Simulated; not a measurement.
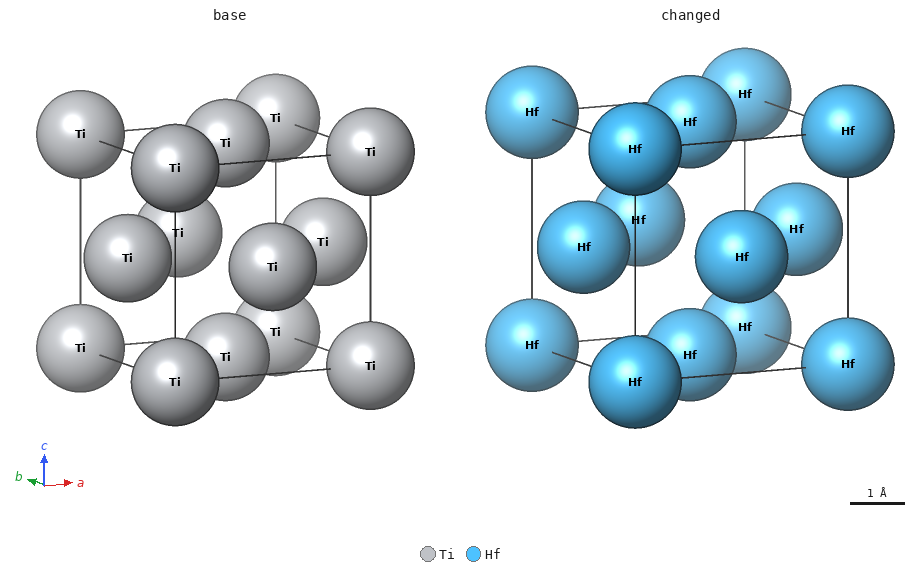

Left: crystalline Ti (set up in Fm-3m). Right: the same structure after one change, at the same scale. Style: spheres-only. Shown: the conventional cell (4 times the calculation's cell), from a free direction. Lengths and directions refer to the drawn axes.

Method: DFT PBEsol, scalar-relativistic, plane waves, PAW. Set-up: plane-wave cutoff 420 eV; occupations gaussian; smearing width 0.1 eV; no spin polarisation. The k-mesh is chosen for each cell (18×18×18, 16×16×16).

> What distinguishes the right structure from the left one?

Every titanium atom is replaced by hafnium, which gives Hf. Cell and atoms are relaxed again (to zero pressure within 0.1 GPa, forces under 0.01 eV/Å).

> How do the computed properties respond?

The volume per atom goes from 16.68 to 21.56 Å³. It is metallic before and after. Cell: a = b = c 4.056 → 4.418 Å (+8.9 %). Volume +29.3 %. The space group stays Fm-3m (No. 225).

Of two of the runs behind this (PBEsol cell relaxation), the shorter took 12 s of wall time and the longer 25 s, on one thread of Intel Xeon Platinum 8488C (Sapphire Rapids) or Intel Xeon at 2.5 GHz (Skylake/Cascade Lake). The hosts were shared, so the times are rough. The program was a development build.
